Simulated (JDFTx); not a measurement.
Geometry relaxation of PbF$_{2}$ (part 2 of 2)

The same run, continued: PbF$_{2}$ (3 atoms in the cell); Kohn-Sham DFT of a periodic cell, LDA, PseudoDojo-SR-LDA-0.4.1-standard, no spin polarisation (JDFTx 1.7.0 (patched build)); cutoff 1142.88 eV, 8×8×8 k-mesh, fermi-dirac of 0.05 eV. The structure derives from an entry of the Crystallography Open Database.

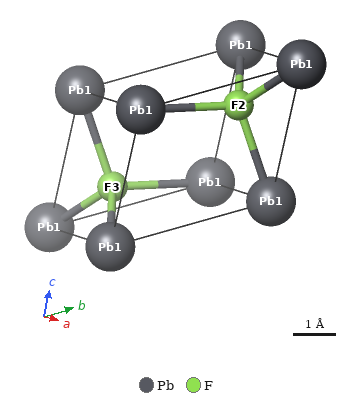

Fig. 1: The geometry at step 3 of the log (ball-and-stick view of the cell of the calculation, seen slightly off an axis; atoms are numbered from 1 in the order of the input).

What the program printed, continued:
```
-------- Electronic minimization -----------
Will mix electronic density at each iteration.
	FillingsUpdate:  mu: +0.284624799  nElectrons: 28.000000
	FillingsUpdate:  mu: +0.300000000  nElectrons: 28.000000
SCF: Cycle:  0   F: -108.614218939033080   dF: -3.197e-04   |Residual|: 2.109e-02   |deigs|: 6.840e-04
	FillingsUpdate:  mu: +0.300000000  nElectrons: 28.000000
SCF: Cycle:  1   F: -108.614585955193647   dF: -3.670e-04   |Residual|: 3.979e-03   |deigs|: 3.087e-03
	FillingsUpdate:  mu: +0.300000000  nElectrons: 28.000000
SCF: Cycle:  2   F: -108.614598122070902   dF: -1.217e-05   |Residual|: 9.404e-04   |deigs|: 5.163e-04
	FillingsUpdate:  mu: +0.300000000  nElectrons: 28.000000
SCF: Cycle:  3   F: -108.614598804444995   dF: -6.824e-07   |Residual|: 3.792e-04   |deigs|: 2.207e-04
	FillingsUpdate:  mu: +0.300000000  nElectrons: 28.000000
SCF: Cycle:  4   F: -108.614598861397695   dF: -5.695e-08   |Residual|: 7.920e-05   |deigs|: 4.750e-05
	FillingsUpdate:  mu: +0.300000000  nElectrons: 28.000000
SCF: Cycle:  5   F: -108.614598871276954   dF: -9.879e-09   |Residual|: 2.284e-05   |deigs|: 1.216e-05
	FillingsUpdate:  mu: +0.300000000  nElectrons: 28.000000
SCF: Cycle:  6   F: -108.614598872286322   dF: -1.009e-09   |Residual|: 1.026e-05   |deigs|: 5.192e-06
	FillingsUpdate:  mu: +0.300000000  nElectrons: 28.000000
SCF: Cycle:  7   F: -108.614598872586939   dF: -3.006e-10   |Residual|: 2.559e-06   |deigs|: 3.390e-06
	FillingsUpdate:  mu: +0.300000000  nElectrons: 28.000000
SCF: Cycle:  8   F: -108.614598872628306   dF: -4.137e-11   |Residual|: 1.810e-06   |deigs|: 1.928e-06
SCF: Converged (|Delta E|<1.000000e-09 for 2 iters).

Setting wave functions to eigenvectors of Hamiltonian
# Lattice vectors:
R =
[            0       5.4849       5.4849  ]
[       5.4849            0       5.4849  ]
[       5.4849       5.4849            0  ]
unit cell volume = 330.017

# Strain tensor in Cartesian coordinates:
[   -0.0206424            0            0  ]
[            0   -0.0206424            0  ]
[            0            0   -0.0206424  ]

# Stress tensor in Cartesian coordinates [Eh/a0^3]:
[ -1.04591e-05            0            0  ]
[            0 -1.04591e-05            0  ]
[            0            0 -1.04591e-05  ]

# Ionic positions in lattice coordinates:
ion Pb  -0.000000000000000   0.000000000000000  -0.000000000000000 1
ion F   0.750000000000000   0.750000000000000   0.750000000000000 1
ion F   0.250000000000000   0.250000000000000   0.250000000000000 1

# Forces in Cartesian coordinates:
force Pb  -0.000000000000000  -0.000000000000000   0.000000000000000 1
force F   0.000000000000000  -0.000000000000000  -0.000000000000000 1
force F  -0.000000000000000   0.000000000000000  -0.000000000000000 1

# Energy components:
   Eewald =      -80.6351450365042695
       EH =       28.1236436906902973
     Eloc =      -83.5591583096503427
      Enl =      -19.6995768668236835
      Exc =      -30.5606620119340491
 Exc_core =       10.8859389487698230
       KE =       66.8303607128239321
-------------------------------------
     Etot =     -108.6145988726283065

LatticeMinimize: Iter:   2  F: -108.614598872628306  |grad|_K:  8.473e-04  alpha:  1.000e+00  linmin:  1.000e+00

#--- Lowdin population analysis ---
# oxidation-state Pb +1.066
# oxidation-state F -0.498 -0.498

-------- Electronic minimization -----------
Will mix electronic density at each iteration.
	FillingsUpdate:  mu: +0.300000000  nElectrons: 28.000000
	FillingsUpdate:  mu: +0.300000000  nElectrons: 28.000000
SCF: Cycle:  0   F: -108.614603345348129   dF: -1.785e-06   |Residual|: 1.270e-03   |deigs|: 3.780e-06
	FillingsUpdate:  mu: +0.300000000  nElectrons: 28.000000
SCF: Cycle:  1   F: -108.614604821758647   dF: -1.476e-06   |Residual|: 1.941e-04   |deigs|: 1.900e-04
	FillingsUpdate:  mu: +0.300000000  nElectrons: 28.000000
SCF: Cycle:  2   F: -108.614604859991886   dF: -3.823e-08   |Residual|: 7.304e-05   |deigs|: 2.600e-05
	FillingsUpdate:  mu: +0.300000000  nElectrons: 28.000000
SCF: Cycle:  3   F: -108.614604864533348   dF: -4.541e-09   |Residual|: 2.015e-05   |deigs|: 1.411e-05
	FillingsUpdate:  mu: +0.300000000  nElectrons: 28.000000
SCF: Cycle:  4   F: -108.614604865135334   dF: -6.020e-10   |Residual|: 8.136e-06   |deigs|: 3.399e-06
	FillingsUpdate:  mu: +0.300000000  nElectrons: 28.000000
SCF: Cycle:  5   F: -108.614604865249461   dF: -1.141e-10   |Residual|: 4.078e-06   |deigs|: 1.360e-06
SCF: Converged (|Delta E|<1.000000e-09 for 2 iters).

Setting wave functions to eigenvectors of Hamiltonian
# Lattice vectors:
R =
[            0      5.49137      5.49137  ]
[      5.49137            0      5.49137  ]
[      5.49137      5.49137            0  ]
unit cell volume = 331.187

# Strain tensor in Cartesian coordinates:
[    -0.019486            0            0  ]
[            0    -0.019486            0  ]
[            0            0    -0.019486  ]

# Stress tensor in Cartesian coordinates [Eh/a0^3]:
[  2.42321e-07            0            0  ]
[            0  2.42321e-07            0  ]
[            0            0  2.42321e-07  ]

# Ionic positions in lattice coordinates:
ion Pb  -0.000000000000000   0.000000000000000  -0.000000000000000 1
ion F   0.750000000000000   0.750000000000000   0.750000000000000 1
ion F   0.250000000000000   0.250000000000000   0.250000000000000 1

# Forces in Cartesian coordinates:
force Pb  -0.000000000000000   0.000000000000000  -0.000000000000000 1
force F   0.000000000000000  -0.000000000000000   0.000000000000000 1
force F   0.000000000000000  -0.000000000000000   0.000000000000000 1

# Energy components:
   Eewald =      -80.5400477855736341
       EH =       28.1738498850439889
     Eloc =      -83.7006747564196019
      Enl =      -19.6996859501166846
      Exc =      -30.5581966176727313
 Exc_core =       10.8859389463281531
       KE =       66.8242114131610521
-------------------------------------
     Etot =     -108.6146048652494613
       TS =        0.0000000000000000
-------------------------------------
        F =     -108.6146048652494613

LatticeMinimize: Iter:   3  F: -108.614604865249461  |grad|_K:  1.970e-05  alpha:  1.000e+00  linmin:  1.000e+00

#--- Lowdin population analysis ---
# oxidation-state Pb +1.067
# oxidation-state F -0.499 -0.499

-------- Electronic minimization -----------
Will mix electronic density at each iteration.
	FillingsUpdate:  mu: +0.300000000  nElectrons: 28.000000
	FillingsUpdate:  mu: +0.300000000  nElectrons: 28.000000
SCF: Cycle:  0   F: -108.614604866395467   dF: -5.820e-10   |Residual|: 8.344e-06   |deigs|: 1.122e-06
	FillingsUpdate:  mu: +0.300000000  nElectrons: 28.000000
SCF: Cycle:  1   F: -108.614604867207092   dF: -8.116e-10   |Residual|: 1.522e-05   |deigs|: 3.705e-06
SCF: Converged (|Delta E|<1.000000e-09 for 2 iters).

Setting wave functions to eigenvectors of Hamiltonian
# Lattice vectors:
R =
[            0      5.49123      5.49123  ]
[      5.49123            0      5.49123  ]
[      5.49123      5.49123            0  ]
unit cell volume = 331.162

# Strain tensor in Cartesian coordinates:
[   -0.0195109            0            0  ]
[            0   -0.0195109            0  ]
[            0            0   -0.0195109  ]

# Stress tensor in Cartesian coordinates [Eh/a0^3]:
[  6.48711e-08            0            0  ]
[            0  6.48711e-08            0  ]
[            0            0  6.48711e-08  ]

# Ionic positions in lattice coordinates:
ion Pb  -0.000000000000000   0.000000000000000   0.000000000000000 1
ion F   0.750000000000000   0.750000000000000   0.750000000000000 1
ion F   0.250000000000000   0.250000000000000   0.250000000000000 1

# Forces in Cartesian coordinates:
force Pb  -0.000000000000000  -0.000000000000000   0.000000000000000 1
force F   0.000000000000000  -0.000000000000000   0.000000000000000 1
force F   0.000000000000000   0.000000000000000  -0.000000000000000 1

# Energy components:
   Eewald =      -80.5420952986807492
       EH =       28.1728060131385512
     Eloc =      -83.6976977360886423
      Enl =      -19.6996918556218148
      Exc =      -30.5582576973975861
 Exc_core =       10.8859389463770402
       KE =       66.8243927610660791
-------------------------------------
     Etot =     -108.6146048672070918
       TS =        0.0000000000000000
-------------------------------------
        F =     -108.6146048672070918

LatticeMinimize: Iter:   4  F: -108.614604867207092  |grad|_K:  5.273e-06  alpha:  1.000e+00  linmin: -1.000e+00

#--- Lowdin population analysis ---
# oxidation-state Pb +1.067
# oxidation-state F -0.499 -0.499

-------- Electronic minimization -----------
Will mix electronic density at each iteration.
	FillingsUpdate:  mu: +0.300000000  nElectrons: 28.000000
	FillingsUpdate:  mu: +0.300000000  nElectrons: 28.000000
SCF: Cycle:  0   F: -108.614604866515663   dF: +3.017e-11   |Residual|: 1.008e-05   |deigs|: 1.860e-06
	FillingsUpdate:  mu: +0.300000000  nElectrons: 28.000000
SCF: Cycle:  1   F: -108.614604866772794   dF: -2.571e-10   |Residual|: 1.755e-06   |deigs|: 2.614e-06
	FillingsUpdate:  mu: +0.300000000  nElectrons: 28.000000
SCF: Cycle:  2   F: -108.614604866776602   dF: -3.809e-12   |Residual|: 1.075e-06   |deigs|: 1.305e-06
SCF: Converged (|Delta E|<1.000000e-09 for 2 iters).

Setting wave functions to eigenvectors of Hamiltonian
LatticeMinimize: 	Wolfe criterion not satisfied: alpha: 1  (E-E0)/|gdotd0|: 0.784401  gdotd/gdotd0: -1.525 (taking cubic step)

-------- Electronic minimization -----------
Will mix electronic density at each iteration.
	FillingsUpdate:  mu: +0.300000000  nElectrons: 28.000000
	FillingsUpdate:  mu: +0.300000000  nElectrons: 28.000000
SCF: Cycle:  0   F: -108.614604867198508   dF: -4.704e-12   |Residual|: 2.933e-06   |deigs|: 8.654e-07
	FillingsUpdate:  mu: +0.300000000  nElectrons: 28.000000
SCF: Cycle:  1   F: -108.614604867290197   dF: -9.169e-11   |Residual|: 4.208e-06   |deigs|: 2.818e-06
SCF: Converged (|Delta E|<1.000000e-09 for 2 iters).

Setting wave functions to eigenvectors of Hamiltonian
# Lattice vectors:
R =
[            0      5.49123      5.49123  ]
[      5.49123            0      5.49123  ]
[      5.49123      5.49123            0  ]
unit cell volume = 331.16

# Strain tensor in Cartesian coordinates:
[   -0.0195126            0            0  ]
[            0   -0.0195126            0  ]
[            0            0   -0.0195126  ]

# Stress tensor in Cartesian coordinates [Eh/a0^3]:
[  -8.0412e-08            0            0  ]
[            0  -8.0412e-08            0  ]
[            0            0  -8.0412e-08  ]

# Ionic positions in lattice coordinates:
ion Pb  -0.000000000000000   0.000000000000000   0.000000000000000 1
ion F   0.750000000000000   0.750000000000000   0.750000000000000 1
ion F   0.250000000000000   0.250000000000000   0.250000000000000 1

# Forces in Cartesian coordinates:
force Pb  -0.000000000000000  -0.000000000000000   0.000000000000000 1
force F   0.000000000000000   0.000000000000000  -0.000000000000000 1
force F  -0.000000000000000  -0.000000000000000   0.000000000000000 1

# Energy components:
   Eewald =      -80.5422315380650105
       EH =       28.1726720119801151
     Eloc =      -83.6973832276330256
      Enl =      -19.6996781479774121
      Exc =      -30.5582478302823617
 Exc_core =       10.8859389463803264
       KE =       66.8243249183071697
-------------------------------------
     Etot =     -108.6146048672901969
       TS =        0.0000000000000000
-------------------------------------
        F =     -108.6146048672901969

LatticeMinimize: Iter:   5  F: -108.614604867290197  |grad|_K:  6.537e-06  alpha:  1.986e-01  linmin:  1.000e+00
LatticeMinimize: Converged (|Delta F|<1.000000e-06 for 2 iters).

#--- Lowdin population analysis ---
# oxidation-state Pb +1.067
# oxidation-state F -0.499 -0.499

Dumping 'run.eigStats' ...
	eMin: -0.565142 at state 0 ( [ +0.000000 +0.000000 +0.000000 ] spin 0 )
	HOMO: +0.211910 at state 28 ( [ +0.250000 +0.500000 -0.250000 ] spin 0 )
	mu  : +0.300000
	LUMO: +0.368208 at state 20 ( [ +0.000000 +0.500000 +0.500000 ] spin 0 )
	eMax: +0.861734 at state 0 ( [ +0.000000 +0.000000 +0.000000 ] spin 0 )
	HOMO-LUMO gap: +0.156298
	Optical gap  : +0.162444 at state 20 ( [ +0.000000 +0.500000 +0.500000 ] spin 0 )
Done!
```

Trajectory as extended XYZ (Å, eV, eV/Å), 6 frames, from step=0 to step=5:
```
3
Lattice="0.0000 2.9637 2.9637 2.9637 0.0000 2.9637 2.9637 2.9637 0.0000" Properties=species:S:1:pos:R:3:forces:R:3 step=0 energy=-2955.50936
Pb    0.0000    0.0000    0.0000    0.0000   0.0000   0.0000
F     4.4455    4.4455    4.4455    0.0000   0.0000   0.0000
F     1.4818    1.4818    1.4818    0.0000   0.0000   0.0000
3
Lattice="0.0000 2.9540 2.9540 2.9540 0.0000 2.9540 2.9540 2.9540 0.0000" Properties=species:S:1:pos:R:3:forces:R:3 step=1 energy=-2955.52262
Pb    0.0000    0.0000    0.0000    0.0000   0.0000   0.0000
F     4.4310    4.4310    4.4310    0.0000   0.0000   0.0000
F     1.4770    1.4770    1.4770    0.0000   0.0000   0.0000
3
Lattice="0.0000 2.9025 2.9025 2.9025 0.0000 2.9025 2.9025 2.9025 0.0000" Properties=species:S:1:pos:R:3:forces:R:3 step=2 energy=-2955.55380
Pb    0.0000    0.0000    0.0000    0.0000   0.0000   0.0000
F     4.3537    4.3537    4.3537    0.0000   0.0000   0.0000
F     1.4512    1.4512    1.4512    0.0000   0.0000   0.0000
3
Lattice="0.0000 2.9059 2.9059 2.9059 0.0000 2.9059 2.9059 2.9059 0.0000" Properties=species:S:1:pos:R:3:forces:R:3 step=3 energy=-2955.55396
Pb    0.0000    0.0000    0.0000    0.0000   0.0000   0.0000
F     4.3589    4.3589    4.3589    0.0000   0.0000   0.0000
F     1.4530    1.4530    1.4530    0.0000   0.0000   0.0000
3
Lattice="0.0000 2.9058 2.9058 2.9058 0.0000 2.9058 2.9058 2.9058 0.0000" Properties=species:S:1:pos:R:3:forces:R:3 step=4 energy=-2955.55396
Pb    0.0000    0.0000    0.0000    0.0000   0.0000   0.0000
F     4.3588    4.3588    4.3588    0.0000   0.0000   0.0000
F     1.4529    1.4529    1.4529    0.0000   0.0000   0.0000
3
Lattice="0.0000 2.9058 2.9058 2.9058 0.0000 2.9058 2.9058 2.9058 0.0000" Properties=species:S:1:pos:R:3:forces:R:3 step=5 energy=-2955.55396
Pb    0.0000    0.0000    0.0000    0.0000   0.0000   0.0000
F     4.3588    4.3588    4.3588    0.0000   0.0000   0.0000
F     1.4529    1.4529    1.4529    0.0000   0.0000   0.0000
```

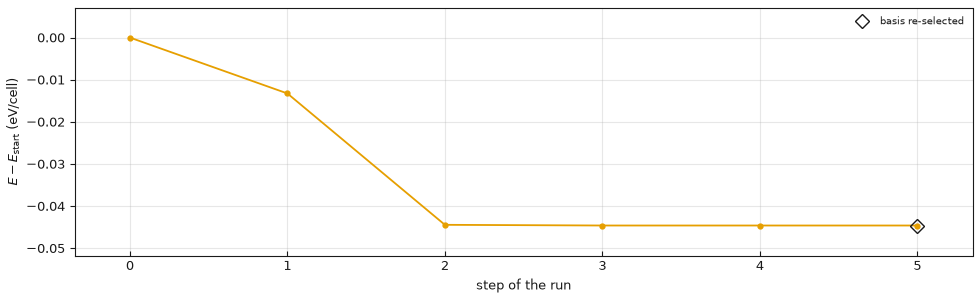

Fig. 2: Progress of the relaxation, step by step (steps are counted from 0).

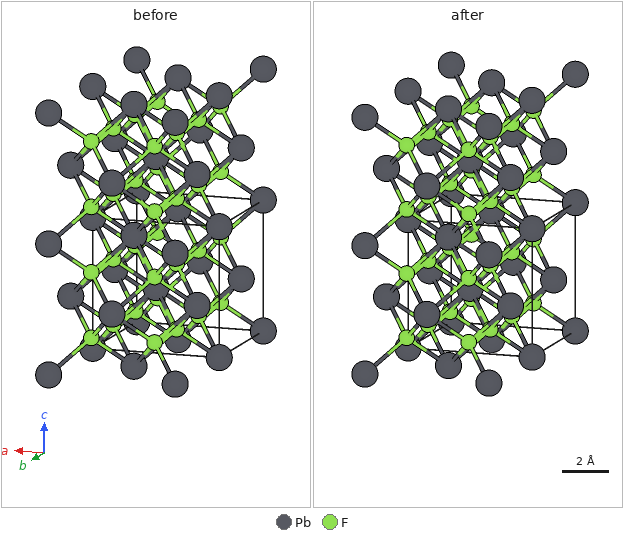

Fig. 3: Before (left) and after (right) the relaxation, at one scale (ball-and-stick view of the cell 4 times as large as that of the calculation, set on its symmetry axes, repeated 1 × 2 × 2, seen at an oblique angle). The atoms keep their places relative to the cell (all moves are under 0.005 Å). Cell: a = b = c 5.927 → 5.812 Å (−2.0 %). Volume −5.7 %. Among the contacts that change: Pb1–F2 2.567 → 2.517 Å. The space group stays Fm-3m (No. 225). After 4 geometry steps the energy has fallen by 44.6 meV per cell of the calculation. All forces vanish by symmetry, so only the cell relaxes. A last SCF at the same geometry on a re-selected plane-wave basis shifts the energy by next to nothing (0.0 meV per cell of the calculation). (Atoms are counted from 1 in the order of the input.)

The run was set up as follows.

Input file:
```
lattice Face-Centered Cubic 11.2010114530
coords-type Lattice
ion Pb     0.0000000000     0.0000000000     0.0000000000 1
ion F      0.7500000000     0.7500000000     0.7500000000 1
ion F      0.2500000000     0.2500000000     0.2500000000 1

ion-species pseudo/Pb.upf
ion-species pseudo/F.upf
elec-cutoff 42 336
elec-ex-corr lda-PW
kpoint-folding 8 8 8
elec-smearing Fermi 0.0018374661
elec-n-bands 21
electronic-SCF nIterations 100 energyDiffThreshold 1e-09
electronic-minimize nIterations 30 energyDiffThreshold 1e-7
forces-output-coords Cartesian
lattice-minimize nIterations 40 energyDiffThreshold 1e-6

dump-name run.$VAR
dump End Ecomponents EigStats BandEigs Kpoints Forces Stress ElecDensity Dtot KEdensity
```

Run as:
```bash
jdftx -c 2 -i PbF2.in -o PbF2.out
```

Key numbers:

| quantity | value |
| --- | --- |
| outcome | converged |
| space group (tolerance 0.01 Å) | Fm-3m (225) |
| electrons treated | 28 |
| free energy | −2955.5540 eV |
| gap on the k-point mesh | 4.25 eV |
| pressure | 0.00 GPa |
| final volume | 49.07 Å³ |
| largest force (length of the vector) at the end | under 0.001 eV/Å |
| final cell | a = 4.109 Å, b = 4.109 Å, c = 4.109 Å, α = 60.00°, β = 60.00°, γ = 60.00° |
| hardware | 2 threads of Intel Xeon @ 2.50GHz (Skylake/Cascade Lake), 128 GiB of memory available, shared host |

Notes:

Spin–orbit coupling is left out, which matters for Pb.
